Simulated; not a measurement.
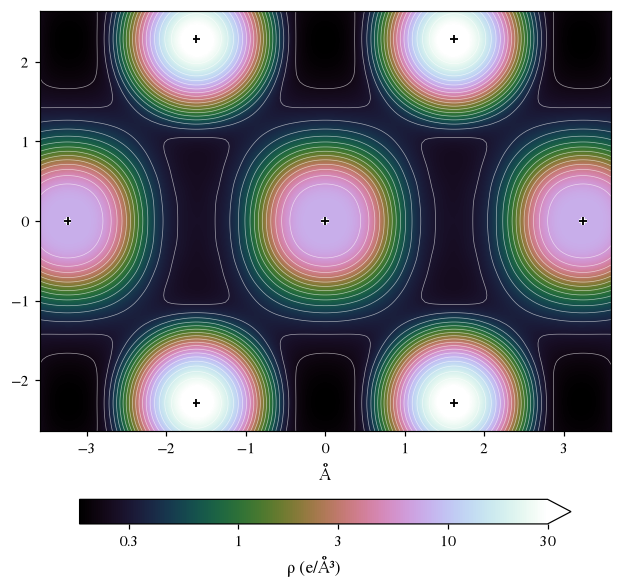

The valence pseudo-density on a plane through atoms (crosses mark nuclei in the plane).

Theory: Kohn-Sham DFT of a periodic cell, PBEsol, built-in PAW.

Candidates:
A. TiO, a = 4.99 Å, b = 4.99 Å, c = 2.87 Å, α = 90.00°, β = 90.00°, γ = 120.00°. Space group P-62m; a cell that goes back to a database of computed crystals (as listed there, or changed since), not necessarily the ambient phase; computed pressure about −6 GPa in this cell.
B. HfOs, a = 3.24 Å, b = 3.24 Å, c = 3.24 Å, α = 90.00°, β = 90.00°, γ = 90.00°. Space group Pm-3m; computed pressure about −3 GPa in this cell.
C. TaMoW, a = 3.24 Å, b = 4.62 Å, c = 13.49 Å, α = 90.00°, β = 90.00°, γ = 90.00°. Space group Fmm2; a cell that goes back to a database of computed crystals (as listed there, or changed since), not necessarily the ambient phase; computed pressure about −10 GPa in this cell.

Which candidate gave the map?

Answer. Candidate B: HfOs on the (011) plane of the conventional cell, which holds Os and Hf. Hf–Os (2.81 Å): ρ is about 0.35 e/Å³ halfway.

Run times: 3 timed runs behind this (inputs of 2 to 6 atoms) needed 1.5 to 22 s of wall time each, on 2 threads of AMD EPYC 7R43 (Zen 3) or Arm Neoverse V1. For example: PBEsol band structure, 22 s. The hosts were shared, so the times are rough. The program was a development build.
